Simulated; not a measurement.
## Geometry relaxation of AlNi (part 2 of 3)

The same run, continued: AlNi (slab, 8 atoms in the cell); DFT r2SCAN, scalar-relativistic, plane waves, PAW, no spin polarisation; cutoff 500 eV, 10×7×1 k-mesh, Gaussian smearing of 0.1 eV. The structure derives from an entry of the Crystallography Open Database. The input holds or restrains some coordinates.

Geometry of the input (Å; fractional positions):
```
2.8632  0.0000  0.0000
0.0000  4.0491  0.0000
0.0000  0.0000  23.0737
Al 0.0000  0.5000  0.3684
Ni 0.5000  0.0000  0.3684
Al 0.0000  0.0000  0.4561
Ni 0.5000  0.5000  0.4561
Al 0.0000  0.5000  0.5439
Ni 0.5000  0.0000  0.5439
Al 0.0000  0.0000  0.6316
Ni 0.5000  0.5000  0.6316
```

Output, continued
```
SCF iter   1: F=—  HF=-25545.583418 eV  |F-HF|=—  |Δ(HF+E_count)|=         —  Δρ=2.10e-4  dr2=4.51e-4  dr2_τ=3.07e-4  ethr=8.36e-6  p=0.009 e·Å  D=6.29e-3 V/Å  ΔV_dip=-0.15 eV  dr2_dipole=2.38e-5  V_vac-E_F(+/−)=4.81/4.96 eV  ⟨swp⟩=2.0  Hψ=2281  notcnv=0  defer=39
efield: sawtooth ramp at fractional position 0.9500 (handed on by an earlier solve), width 0.1000; the density the first Hamiltonian is built on has a dipole p = 0.009 e·Å; the dipole correction subtracts the counter field D = 6.29e-3 V/Å, which shifts the + side's vacuum level by -0.15 eV against the − side's; the planar-averaged density in the ramp window peaks in size at 2.3e-6 e/Å³
preconditioner: auto → LDOS  [metal: Δε(μ)=0.027 eV  Ē_g=6.376 eV  σ=0.100 eV  W_gap=0.15  n_scr=44 (ndim 8)  ℏωp=16.4 eV  f_vac=0.573  D(μ)=5.94/eV (n_scr^D=32)  β→1.0]
SCF iter   2: F=—  HF=-25545.583655 eV  |F-HF|=—  |Δ(HF+E_count)|=   2.38e-4  Δρ=2.72e-4  dr2=3.54e-4  dr2_τ=4.81e-6  ethr=5.36e-7  p=0.009 e·Å  D=6.41e-3 V/Å  ΔV_dip=-0.15 eV  dr2_dipole=2.75e-6  V_vac-E_F(+/−)=4.81/4.95 eV  ⟨swp⟩=3.1  Hψ=2746  notcnv=0  defer=32
SCF iter   3: F=—  HF=-25545.583576 eV  |F-HF|=—  |Δ(HF+E_count)|=   7.97e-5  Δρ=6.08e-5  dr2=1.75e-5  dr2_τ=1.24e-7  ethr=4.21e-7  p=0.009 e·Å  D=6.32e-3 V/Å  ΔV_dip=-0.15 eV  dr2_dipole=3.78e-6  V_vac-E_F(+/−)=4.81/4.96 eV  ⟨swp⟩=2.0  Hψ=1740  notcnv=0  defer=32
SCF iter   4: F=—  HF=-25545.583559 eV  |F-HF|=—  |Δ(HF+E_count)|=   1.62e-5  Δρ=8.32e-5  dr2=2.02e-5  dr2_τ=4.20e-8  ethr=2.08e-8  p=0.009 e·Å  D=6.26e-3 V/Å  ΔV_dip=-0.14 eV  dr2_dipole=3.18e-6  V_vac-E_F(+/−)=4.81/4.96 eV  ⟨swp⟩=2.7  Hψ=2280  notcnv=0  defer=32
SCF iter   5: F=—  HF=-25545.583559 eV  |F-HF|=—  |Δ(HF+E_count)|=   6.01e-7  Δρ=2.24e-5  dr2=1.20e-6  dr2_τ=2.03e-8  ethr=2.08e-8  p=0.009 e·Å  D=6.20e-3 V/Å  ΔV_dip=-0.14 eV  dr2_dipole=2.63e-8  V_vac-E_F(+/−)=4.81/4.95 eV  ⟨swp⟩=2.3  Hψ=1574  notcnv=0  defer=32
SCF iter   6: F=—  HF=-25545.583559 eV  |F-HF|=—  |Δ(HF+E_count)|=   3.52e-9  Δρ=9.13e-6  dr2=1.82e-7  dr2_τ=2.36e-9  ethr=1.43e-9  p=0.009 e·Å  D=6.20e-3 V/Å  ΔV_dip=-0.14 eV  dr2_dipole=2.65e-8  V_vac-E_F(+/−)=4.81/4.95 eV  ⟨swp⟩=2.2  Hψ=1817  notcnv=0  defer=32
SCF iter   7: F=-25545.583559 eV  HF=-25545.583559 eV  |F-HF|=2.84e-8  |Δ(HF+E_count)|=   4.18e-8  Δρ=3.94e-6  dr2=5.41e-8  dr2_τ=4.41e-10  ethr=1.19e-10  p=0.009 e·Å  D=6.20e-3 V/Å  ΔV_dip=-0.14 eV  dr2_dipole=1.09e-8  V_vac-E_F(+/−)=4.81/4.95 eV  ⟨swp⟩=17.2  Hψ=10859  notcnv=0
SCF 5 converged in 7 iterations: F = -25545.583559 eV  dr2 = 5.41e-8
relax step   5: F+E_penalty+E_count = -25545.58355878 eV  Δ(F+E_penalty+E_count) = -1.019e-4 eV  max|allowed force component| = 1.911e-3 eV/Å  Δτ_max = 0.0040 Å  (7 SCF iters, accepted)
iter 1 solved again at ethr=6.45e-11 eV; its pass at ethr=3.10e-3 eV (dr2=5.42e-8 eV) is discarded
SCF iter   1: F=—  HF=-25545.583559 eV  |F-HF|=—  |Δ(HF+E_count)|=         —  Δρ=3.94e-6  dr2=5.41e-8  dr2_τ=4.41e-10  ethr=6.45e-11  p=0.009 e·Å  D=6.20e-3 V/Å  ΔV_dip=-0.14 eV  dr2_dipole=1.09e-8  V_vac-E_F(+/−)=4.81/4.95 eV  ⟨swp⟩=1.0  Hψ=3532  notcnv=0
efield: sawtooth ramp at fractional position 0.9500 (kept from the solve that this one continues, or follows in the run), width 0.1000; the density the first Hamiltonian is built on has a dipole p = 0.009 e·Å; the dipole correction subtracts the counter field D = 6.20e-3 V/Å, which shifts the + side's vacuum level by -0.14 eV against the − side's; the planar-averaged density in the ramp window peaks in size at 2.3e-6 e/Å³
preconditioner: auto → LDOS  [metal: Δε(μ)=0.027 eV  Ē_g=6.375 eV  σ=0.100 eV  W_gap=0.15  n_scr=44 (ndim 8)  ℏωp=16.4 eV  f_vac=0.573  D(μ)=5.96/eV (n_scr^D=32)  β→1.0]
SCF iter   2: F=-25545.583559 eV  HF=-25545.583559 eV  |F-HF|=3.66e-8  |Δ(HF+E_count)|=   2.88e-8  Δρ=4.73e-6  dr2=4.18e-8  dr2_τ=1.76e-10  ethr=6.44e-11  p=0.009 e·Å  D=6.19e-3 V/Å  ΔV_dip=-0.14 eV  dr2_dipole=2.40e-9  V_vac-E_F(+/−)=4.81/4.95 eV  ⟨swp⟩=12.3  Hψ=10013  notcnv=0
SCF 6 converged in 2 iterations: F = -25545.583559 eV  dr2 = 4.18e-8
```

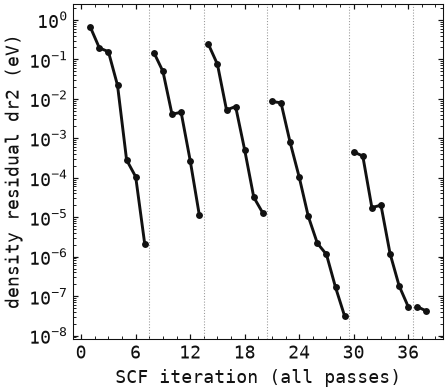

Convergence of the self-consistent field: density residual dr2 against the SCF iteration. Dotted lines part the SCF passes that the log prints in full.

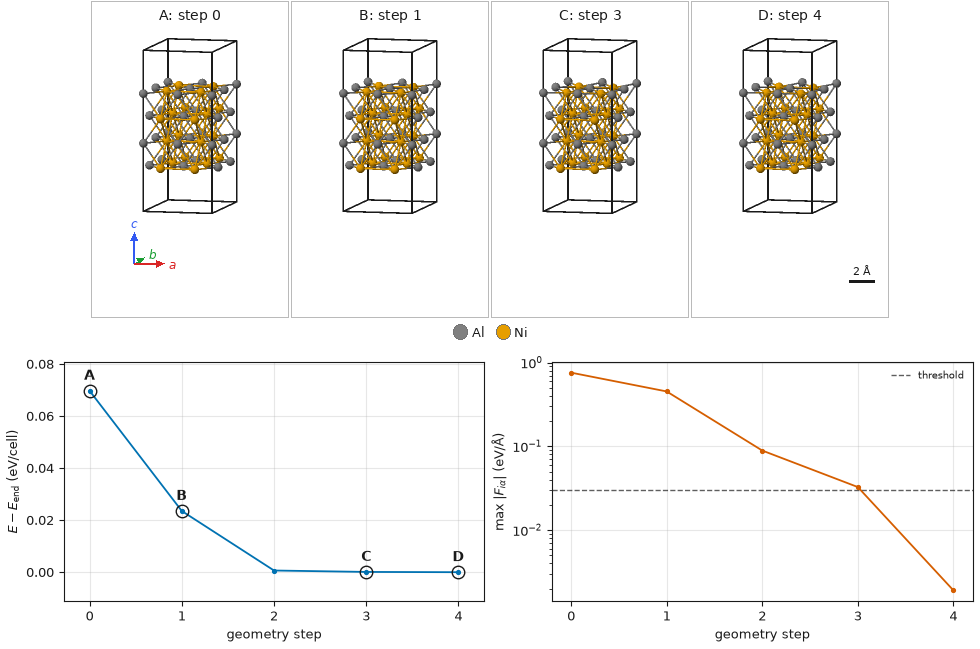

Frames of the restrained relaxation (ball-and-stick view of the 2 × 2 repeat of the cell, with the vacuum cut short, seen slightly off an axis) above the curves, on which the letters mark them (the first geometry is step 0 here and step 1 in the log).

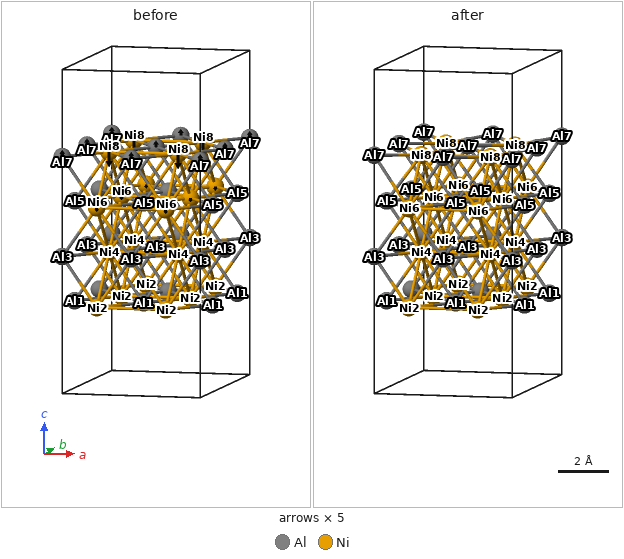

Before (left) and after (right) the restrained relaxation, at one scale (ball-and-stick view of the 2 × 2 repeat of the cell, with the vacuum cut short, seen slightly off an axis). The black arrows give the displacements, magnified 5 times. Over 4 geometry steps the energy falls by 69.7 meV per cell of the calculation. The largest force component left free by the constraints goes from 0.76 to 0.0019 eV/Å. The atom that moves furthest is Ni8 (0.13 Å). By element the largest moves are Ni 0.13 Å, Al 0.05 Å. The cell doesn't change. Distances before and after: Al5–Ni8 2.480 → 2.381 Å, Ni6–Al7 2.480 → 2.553 Å, Ni6–Ni8 2.863 → 2.800 Å, Al3–Ni6 2.480 → 2.451 Å. Among the angles that change: Ni8–Al7–Ni8 180.0° → 171.7°, Ni6–Al7–Ni8 109.5° → 105.2°, Ni6–Al7–Ni8 70.5° → 67.5°. (Atoms are counted from 1 in the order of the input.)

```
WARN: The output density's exchange-correlation potential varies sharply where the density is thin. Do not read a vacuum level from v_tot or v_xc, or from such a field of the output density. On a cell that repeats whose density bears no net charge and no dipole along the vacuum's axis use v_es (v_loc + v_h of the components); under efield.dipole_correction with no amplitude use v_es + v_field, which holds any external_charges[].barrier, or the levels of the report's work_function block, which leave it out; under a non-zero efield.amplitude the vacuum is tilted and has no level; on a cell that repeats and bears such a dipole with no correction it is tilted too, and efield.dipole_correction with no amplitude gives each side of its ramp a level where efield: is served; in a cell that repeats whose density bears a net charge (total_charge, or a fill off its count) it is curved and has none; of a slab under crystal.periodic whose density bears no net charge use v_es, which has a level on each side, short of where the two are joined; of another it falls or rises all the way out and has none; of a slab beside external_charges read slab_vacuum_level instead, which it has where they leave it neutral. The grid or the basis barely resolves most such structure, and the values can differ between equally converged runs; as a rule a tighter scf.convergence.dr2_threshold does not remove it. Where the density itself ripples (under the LDA too) a higher basis.ecutwfc lessens it. The files hold the spikes' plane waves up to the density's cutoff. Files: v_tot_of_output_density and the like, and their columns of v_z.tsv (output.write_potential); v_xc_of_output_density and the like, and their columns of v_comp_z.tsv (output.write_potential_components). Measured: with its Gaussian average of σ = 0.25 Å subtracted twice, the exchange-correlation potential is over 0.1 eV at 2980 of the grid points where the equally averaged density (valence and model cores) is under 1e-3 e/Å³, and 0.670 eV at the most among them, at an averaged density of 8.3e-9 e/Å³. The input density's (outcome.potential() and, of a run that writes arrays, v_tot and v_xc) is over 0.1 eV, so measured, at 287 points of its own thin density, 0.369 eV at the most. See output.write_potential in the manual, Limitations
SCF converged after 2 iterations
Free energy (F): -25545.583559 eV
Harris-Foulkes:  -25545.583559 eV  (|F-HF|=3.66e-8)
Internal energy: -25545.553762 eV  (E = F + TS)
E sigma→0 (E₀):  -25545.568660 eV
Entropy (-TS):   -0.029797 eV (-3.725 meV/atom)
Fermi energy:    1.830052 eV
Dipole field:    D = 0.006137 V/Å  (p = 0.009072 e·Å, saw-weighted, corrected)
Work function:   Φ+ = 4.8124 eV   Φ− = 4.9540 eV
Levels:          The Fermi level and band energies are counted from a zero that moves with the ramp; work functions are not
--- Per-component energies (eV) ---
  E_band       = -2436.071607
  E_kinetic    = 1236.944605
  E_local      = -110524.659166  (includes V_loc(G=0)·N_el)
  E_nonlocal   = 2610.543620
  E_hartree    = 53540.584048
  E_xc         = -463.389207
  E_vxc        = -596.713737  (∫ρ·V_xc dr)
  E_paw        = -8484.462976  (= ΣΔE_a)
  E_vpaw       = -2284.763541  (= ΣTr[D̂ρ^β])
  E_aug_tail   = 0.000926  (compensation charges beyond the density's cutoff)
  E_vtau       = 41.408696  (kinetic-family band-sum trace: ∫τ·v_τ [+ j·A + Jᵃ·Aᵃ] dr)
  E_efield     = 0.000028  (sawtooth field / dipole correction)
  E_vefield    = 0.016900  (∫n·V_field dr)
  E_ewald      = 36540.325067
  E_core_change = -1.440707  (= ΣΔE_core)
  E_smearing   = -0.029797  (= −TS)
  E_closure    = 0.000000  (closes the sum)
  Σ components = -25545.583559   (vs F -25545.583559, Δ=0.00e0)
--- Forces (eV/Å), atoms counted from 1 ---
  atom   1  Al     0.00000000     0.00000000    -0.51291335
  atom   2  Ni     0.00000000     0.00000000     0.77154725
  atom   3  Al     0.00000000     0.00000000    -0.56536702
  atom   4  Ni     0.00000000     0.00000000     0.30723363
  atom   5  Al     0.00000000     0.00000000     0.00102623
  atom   6  Ni     0.00000000     0.00000000    -0.00181503
  atom   7  Al     0.00000000     0.00000000     0.00125853
  atom   8  Ni     0.00000000     0.00000000    -0.00093927
  max |Σ_I F_I| component: 3.10e-5 eV/Å
--- Band table (eV; the first three rows and the last of 24) ---
  k-point 0: bands = ["-105.1951", "-105.1801", "-104.8363", "-104.7283", "-64.1505", "-64.1315", "-64.1238", "-64.1145", "-64.1009", "-64.0911", "-63.8735", "-63.7780", "-63.7205", "-63.6996", "-63.6240", "-63.5682", "-9.5011", "-7.9499", "-5.8603", "-3.9668", "-2.0232", "-1.7336", "-1.6050", "-1.3777", "-1.3318", "-1.2776", "-0.9811", "-0.3673", "-0.3288", "-0.3179", "-0.2981", "-0.0707", "-0.0498", "-0.0265", "0.2676", "0.3142", "0.3821", "0.4491", "0.4935", "0.5256", "0.6263", "0.7364", "2.0627", "3.9864", "4.1599", "4.8768", "5.5058", "6.0325", "6.3287", "6.3857", "7.1881"]
  k-point 1: bands = ["-105.1951", "-105.1801", "-104.8363", "-104.7283", "-64.1503", "-64.1325", "-64.1238", "-64.1133", "-64.1013", "-64.0911", "-63.8736", "-63.7780", "-63.7205", "-63.6996", "-63.6240", "-63.5682", "-9.3022", "-7.7559", "-5.6776", "-4.0226", "-2.8037", "-2.3736", "-1.6894", "-1.4116", "-1.1444", "-1.0462", "-0.7845", "-0.4456", "-0.3839", "-0.3532", "-0.3291", "-0.1605", "-0.0746", "-0.0197", "0.1843", "0.3110", "0.3488", "0.3699", "0.4755", "0.6359", "0.6646", "0.9268", "1.5628", "2.8502", "5.0733", "5.1749", "5.7209", "6.3003", "6.5038", "7.1315", "7.3127"]
  k-point 2: bands = ["-105.1951", "-105.1801", "-104.8363", "-104.7283", "-64.1500", "-64.1347", "-64.1238", "-64.1106", "-64.1026", "-64.0911", "-63.8737", "-63.7782", "-63.7205", "-63.6995", "-63.6240", "-63.5682", "-8.7127", "-7.1824", "-5.1507", "-5.0208", "-3.6128", "-2.9637", "-2.1811", "-1.4003", "-1.0500", "-0.9350", "-0.7107", "-0.6287", "-0.4376", "-0.4047", "-0.3875", "-0.2994", "-0.0811", "-0.0380", "-0.0250", "0.0793", "0.2948", "0.3881", "0.5034", "0.6575", "0.8494", "1.0355", "1.8118", "1.8822", "3.6042", "5.6120", "6.0452", "7.0282", "7.7015", "7.8838", "7.9320"]
  k-point 23: bands = ["-105.1934", "-105.1785", "-104.8347", "-104.7267", "-64.1499", "-64.1472", "-64.1339", "-64.1171", "-64.1053", "-64.1023", "-63.8714", "-63.7759", "-63.7460", "-63.6974", "-63.6493", "-63.5660", "-4.1875", "-3.7453", "-3.3240", "-3.1903", "-3.0755", "-2.4326", "-2.0277", "-1.5084", "-1.3022", "-1.1896", "-1.0271", "-0.7410", "-0.5363", "-0.4454", "-0.3256", "-0.2059", "0.0097", "0.0351", "0.1268", "0.2586", "0.3051", "0.4782", "0.7468", "0.9234", "1.0154", "1.0914", "1.3284", "1.4288", "3.8317", "4.2543", "4.3406", "4.5609", "5.5242", "5.8027", "6.2813"]
--- Relaxed structure (5 steps of the walk, 5 accepted, 0 SCFs on fresh bases) ---
  F+E_penalty+E_count = -25545.58355878 eV   max|allowed force component| = 1.911e-3 eV/Å
  atoms:
    - { symbol: Al, position: [0.0, 0.5, 0.36838521360000004] }
    - { symbol: Ni, position: [0.5, 0.0, 0.36838521360000004] }
    - { symbol: Al, position: [0.0, 0.0, 0.45612840450000003] }
    - { symbol: Ni, position: [0.5, 0.5, 0.45612840450000003] }
    - { symbol: Al, position: [0.0, 0.5, 0.5436805887942715] }
    - { symbol: Ni, position: [0.5, 0.0, 0.5423583540570202] }
    - { symbol: Al, position: [0.0, 0.0, 0.6339873814335175] }
    - { symbol: Ni, position: [0.5, 0.5, 0.6261556382372918] }
```

Trajectory as extended XYZ (Å, eV, eV/Å), 5 frames, from step=1 to step=5
```
8
Lattice="2.8632 0.0000 0.0000 0.0000 4.0491 0.0000 0.0000 0.0000 23.0737" Properties=species:S:1:pos:R:3:forces:R:3 step=1 energy=-25545.51385
Al    0.0000    2.0246    8.5000    0.0000   0.0000  -0.5059
Ni    1.4316    0.0000    8.5000    0.0000   0.0000   0.7569
Al    0.0000    0.0000   10.5246    0.0000   0.0000  -0.4378
Ni    1.4316    2.0246   10.5246    0.0000   0.0000   0.3411
Al    0.0000    2.0246   12.5491    0.0000   0.0000   0.4378
Ni    1.4316    0.0000   12.5491    0.0000   0.0000  -0.3411
Al    0.0000    0.0000   14.5737    0.0000   0.0000   0.5059
Ni    1.4316    2.0246   14.5737    0.0000   0.0000  -0.7569
8
Lattice="2.8632 0.0000 0.0000 0.0000 4.0491 0.0000 0.0000 0.0000 23.0737" Properties=species:S:1:pos:R:3:forces:R:3 step=2 energy=-25545.56004
Al    0.0000    2.0246    8.5000    0.0000   0.0000  -0.5076
Ni    1.4316    0.0000    8.5000    0.0000   0.0000   0.7632
Al    0.0000    0.0000   10.5246    0.0000   0.0000  -0.4817
Ni    1.4316    2.0246   10.5246    0.0000   0.0000   0.3214
Al    0.0000    2.0246   12.5442    0.0000   0.0000   0.2805
Ni    1.4316    0.0000   12.5392    0.0000   0.0000  -0.2293
Al    0.0000    0.0000   14.5944    0.0000   0.0000   0.3048
Ni    1.4316    2.0246   14.5134    0.0000   0.0000  -0.4516
8
Lattice="2.8632 0.0000 0.0000 0.0000 4.0491 0.0000 0.0000 0.0000 23.0737" Properties=species:S:1:pos:R:3:forces:R:3 step=3 energy=-25545.58291
Al    0.0000    2.0246    8.5000    0.0000   0.0000  -0.5147
Ni    1.4316    0.0000    8.5000    0.0000   0.0000   0.7720
Al    0.0000    0.0000   10.5246    0.0000   0.0000  -0.5602
Ni    1.4316    2.0246   10.5246    0.0000   0.0000   0.3004
Al    0.0000    2.0246   12.5417    0.0000   0.0000  -0.0410
Ni    1.4316    0.0000   12.5178    0.0000   0.0000  -0.0419
Al    0.0000    0.0000   14.6274    0.0000   0.0000  -0.0045
Ni    1.4316    2.0246   14.4336    0.0000   0.0000   0.0890
8
Lattice="2.8632 0.0000 0.0000 0.0000 4.0491 0.0000 0.0000 0.0000 23.0737" Properties=species:S:1:pos:R:3:forces:R:3 step=4 energy=-25545.58346
Al    0.0000    2.0246    8.5000    0.0000   0.0000  -0.5139
Ni    1.4316    0.0000    8.5000    0.0000   0.0000   0.7710
Al    0.0000    0.0000   10.5246    0.0000   0.0000  -0.5710
Ni    1.4316    2.0246   10.5246    0.0000   0.0000   0.3007
Al    0.0000    2.0246   12.5429    0.0000   0.0000   0.0326
Ni    1.4316    0.0000   12.5126    0.0000   0.0000   0.0205
Al    0.0000    0.0000   14.6325    0.0000   0.0000  -0.0206
Ni    1.4316    2.0246   14.4495    0.0000   0.0000  -0.0192
8
Lattice="2.8632 0.0000 0.0000 0.0000 4.0491 0.0000 0.0000 0.0000 23.0737" Properties=species:S:1:pos:R:3:forces:R:3 step=5 energy=-25545.58356
Al    0.0000    2.0246    8.5000    0.0000   0.0000  -0.5129
Ni    1.4316    0.0000    8.5000    0.0000   0.0000   0.7715
Al    0.0000    0.0000   10.5246    0.0000   0.0000  -0.5654
Ni    1.4316    2.0246   10.5246    0.0000   0.0000   0.3073
Al    0.0000    2.0246   12.5447    0.0000   0.0000   0.0010
Ni    1.4316    0.0000   12.5142    0.0000   0.0000  -0.0019
Al    0.0000    0.0000   14.6284    0.0000   0.0000   0.0013
Ni    1.4316    2.0246   14.4477    0.0000   0.0000  -0.0009
```

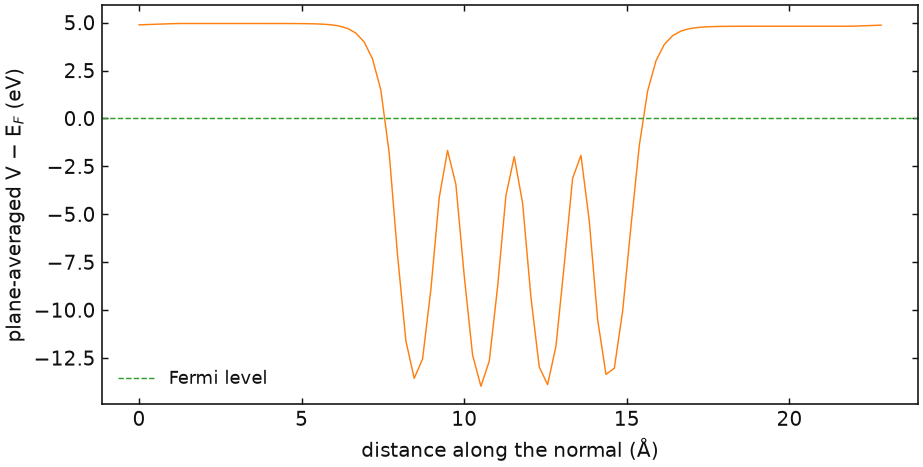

Plane average of the electrostatic potential energy of an electron across the cell, from the Fermi level. The vacuum level lies 4.81 eV above the Fermi level on the upper side and 4.95 eV on the lower.

Time and hardware: a run of the r2SCAN relaxation behind this (8 atoms in its input) needed 4.5 min on 2 threads of Arm Neoverse V1, with a peak memory of 1.2 GiB. The command was `dft run input.yaml --threads 2 --pin off --max-ram 5120MiB --backend cpu --events-out ev --progress --plain --runs-dir out`. The host was shared, so the time is rough. The program was a development build.
